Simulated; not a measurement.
System: Al₂GaN₃, space group Cm (No. 8).

The given structure:
```xyz
12
Lattice="5.7432 -1.5679 0.0009 5.7432 1.5679 0.0009 -1.8962 0.0000 7.1753" Properties=species:S:1:pos:R:3 pbc="T T T"
Al   10.1075    0.0000    2.7943
Al    8.7375    0.0000    5.5747
Al    1.7198    0.0000    3.1898
Al    6.1492    0.0000    0.8118
Ga    3.0737    0.0000    0.4138
Ga    5.6346    0.0000    5.1802
N     1.3446    0.0000    1.3277
N     3.9155    0.0000    6.1171
N     8.4226    0.0000    3.6975
N     7.0704    0.0000    6.4713
N     0.0239    0.0000    4.0521
N     4.4899    0.0000    1.7444
```

Input of one of the runs behind the figure:
```
crystal:
  lattice:
    - [5.6958666616, -1.5554487588, 0.0016045972]
    - [5.6958666616, 1.5554487588, 0.0016045972]
    - [-1.8797070799, 0.0, 7.1171527691]
  atoms:
    - { symbol: Al, position: [0.9442414544, 0.9442414544, 0.3891991246] }
    - { symbol: Al, position: [0.8889561915, 0.8889561915, 0.7766530011] }
    - { symbol: Al, position: [0.2231898759, 0.2231898759, 0.4445018479] }
    - { symbol: Al, position: [0.5540528779, 0.5540528779, 0.1130329064] }
    - { symbol: Ga, position: [0.277071534, 0.277071534, 0.0576002936] }
    - { symbol: Ga, position: [0.6096385601, 0.6096385601, 0.7217925918] }
    - { symbol: "N", position: [0.1475692639, 0.1475692639, 0.1850281972] }
    - { symbol: "N", position: [0.4816163955, 0.4816163955, 0.8525015083] }
    - { symbol: "N", position: [0.8183354679, 0.8183354679, 0.5150486521] }
    - { symbol: "N", position: [0.7644028008, 0.7644028008, 0.9017133659] }
    - { symbol: "N", position: [0.0953105993, 0.0953105993, 0.5647199884] }
    - { symbol: "N", position: [0.4309799788, 0.4309799788, 0.2430095126] }
basis:
  ecutwfc: 420
kpoints:
  mp_grid: { grid: [8, 8, 4] }
hamiltonian:
  xc: pbesol
scf:
  occupations: { method: gaussian, width: 0.02 }
output:
  forces: true
  stress: true
  eigenvalues: true
relax:
  adjacent_minimum: "off"
  f_tol: 0.008
  max_steps: 50
  cell: { stress_tol: 0.08, p_target: 5.0 }
```

Launched with:
```bash
dft run input.yaml --threads 2 --pin off --max-ram 5120MiB --backend cpu --events-out ev --progress --plain --runs-dir out
```

Computed with an electronic-structure code: volume, enthalpy and cell of a crystal along a series of hydrostatic pressures at zero temperature, keeping its symmetry; changes are against the given cell; the k mesh follows the cell and the gap; plane waves with PAW datasets, Γ-centred k mesh. Level: PBEsol, no spin polarisation.

```tsv
setting	value
wave cutoff	420 eV
occupations	Gaussian
k mesh at zero pressure	8×8×4
smearing width at zero pressure	0.02 eV
```

What does the calculation give for the volume change against applied pressure? The applied pressure takes the values −2, 0, 2, 5, 10, 20 GPa.

The volume change falls from 1.07 % at applied pressure −2 GPa to −8.19 % at 20 GPa.

```tsv
applied pressure (GPa)	volume change (%)
-2	1.07
0	0.00
2	-1.01
5	-2.39
10	-4.51
20	-8.19
```

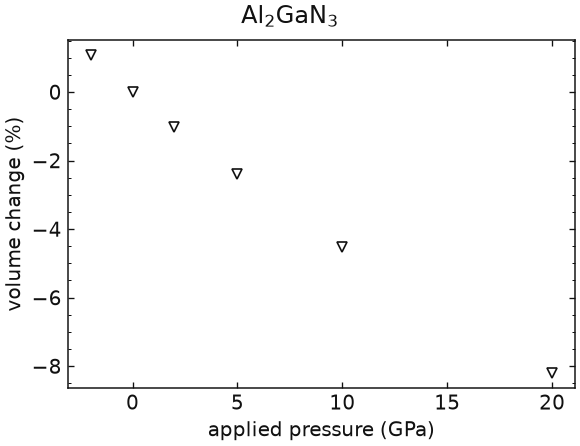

Timing: 6 timed runs behind this (inputs of 12 atoms) took 76 s to 2.6 min of wall time each (median 98 s), on 2 threads of AMD EPYC 7R43 (Zen 3) or Arm Neoverse V1. Of these: PBEsol cell relaxation, 2.6 min. The hosts were shared, so the times are rough. The program was a development build.
